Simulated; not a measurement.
```
CELL_PARAMETERS angstrom
5.61691 0.00000 0.00000
0.00000 5.61691 0.00000
0.00000 0.00000 5.61691
ATOMIC_POSITIONS crystal
Se 0.50000 0.00000 0.00000
Se 0.00000 0.50000 0.00000
Se 0.00000 0.00000 0.50000
Se 0.50000 0.50000 0.50000
Ge 0.00000 0.00000 0.00000
Ge 0.50000 0.50000 0.00000
Ge 0.50000 0.00000 0.50000
Ge 0.00000 0.50000 0.50000
```

Space group Fm-3m; a structure from a database of computed crystals, not necessarily the ambient phase.

These are results of Kohn-Sham DFT of a periodic cell, PBE, built-in PAW, not measurements.

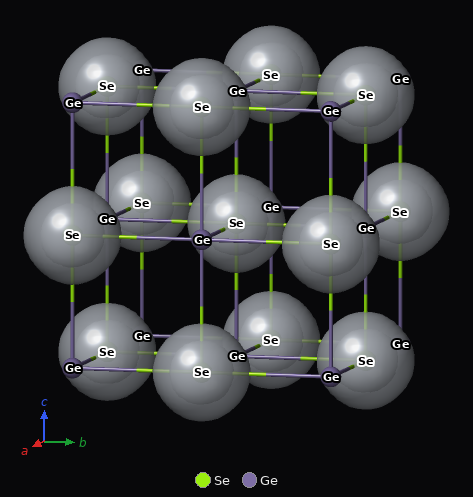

GeSe. Isosurface of the electron localisation function at 0.75 (grey), seen slightly off an axis. Only the valence region is drawn (cores and ρ < 0.01 e/Å³ removed). Sticks mark near contacts.

In a PAW calculation such maps are meaningful between the atoms, not at the nuclei.

**Where are the electrons localised?**

The surface consists of four regions wrapped around Se (the valence shell of each), counted in one cell of 8 atoms. Any copies at cell faces, edges or corners count once. Along the contacts the grid gives the following. Ge–Se (2.81 Å): the ELF is about 0.50 at the midpoint.

The PBE single point behind this (2 atoms in its input) needed 1.1 s (wall time) on 2 threads of Arm Neoverse V2, with a peak memory of 0.32 GiB. Command: `dft run input.yaml --threads 2 --pin off --max-ram 5632MiB --backend cpu --events-out ev --progress --plain --runs-dir out`. The host was shared, so the time is rough. The program was a development build.
